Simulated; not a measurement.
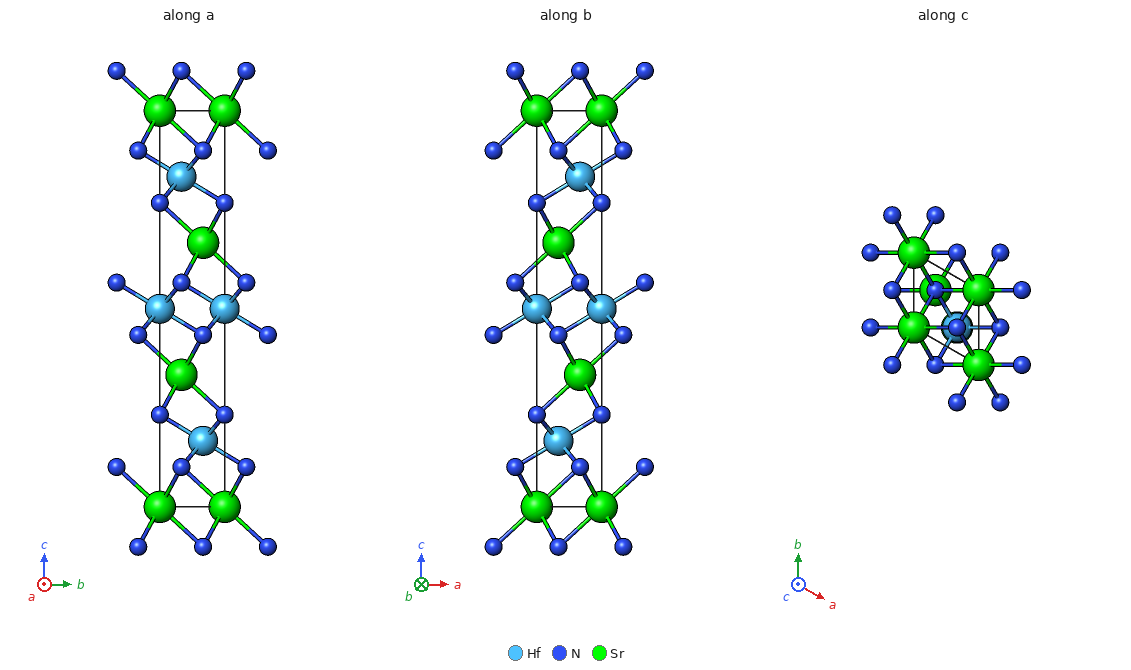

Shown here is a ball-and-stick view of the crystal, taken along the a axis, along the b axis and along the c axis. The wireframe shows the conventional unit cell. A few atoms beyond the faces are included.

The composition is SrHfN2.

Structure type?

Answer. Α-NaFeO₂ type.

What is Sr bonded to?

Answer. Six N in a distorted octahedral arrangement. Some metal-metal contacts may not be counted.

How do the bonded atoms link up through the crystal?

Answer. With all bonds counted the structure is a three-dimensional framework. Leaving out the bonds to Sr, what remains is HfN2 layers parallel to (001).

The structure comes from a structure listed in the Materials Project. Earlier steps of the study may have refined or changed the cell and positions. It was the input of a calculation with the program.

Cost: the PBE single point behind this (4 atoms in its input) took 5.9 s of wall time on 4 threads of Arm Neoverse V2, with a peak memory of 0.53 GiB. The host was shared, and the program was a development build.
